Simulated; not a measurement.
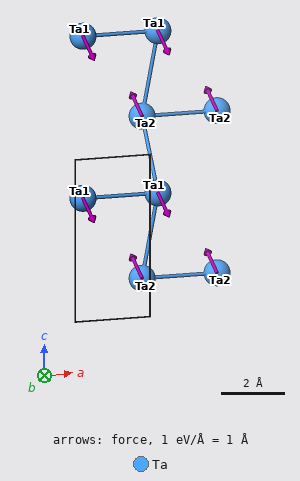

Starting geometry of solid Ta (set up in P-1) with the computed forces as purple arrows. Style: ball-and-stick. Shown: the cell of the calculation, reduced to other axes, repeated 2 × 1 × 2 with one cell outlined, along the b axis. Lengths and directions refer to the drawn axes.

Case: all atoms moved at random, sigma 0.4 Å for each component, cell strained at random, sigma 0.06; relaxed back.

Theory: DFT LDA, scalar-relativistic, plane waves, PAW. Set-up: plane-wave cutoff 420 eV; k-point mesh 12 × 12 × 8; occupations gaussian; smearing width 0.15 eV; no spin polarisation; atoms relaxed in a fixed cell; force threshold 0.01 eV/Å; at most 80 steps.

### What follows when this structure is relaxed?

It isn't relaxed: the largest force vector, on Ta atoms, is 1.14 eV/Å. The final displacements follow the starting forces only in part (cosine between the two patterns 0.42). The largest moves, 0.35 Å, are those of Ta1 and Ta2. Ta1 goes roughly along [2 −1 0]. The lattice vectors keep their values. Near-neighbour distances that change, for instance: Ta1–Ta2 3.387 → 2.991 Å, Ta1–Ta2 (another image) 3.664 → 3.349 Å, Ta1–Ta2 (another image) 3.329 → 3.022 Å, Ta1–Ta2 (another image) 2.719 → 2.991 Å. The space group stays P-1 (No. 2). Over 5 accepted moves (6 points after the start) the energy falls by 176 meV per atom. The largest force component goes from 0.84 to 0.0011 eV/Å. 1 step only repeated the SCF at the same geometry. The run took 82 s on 2 threads of AMD EPYC 7R43 64-Core Processor (Zen 3), on a shared host, peak memory 0.61 GiB.
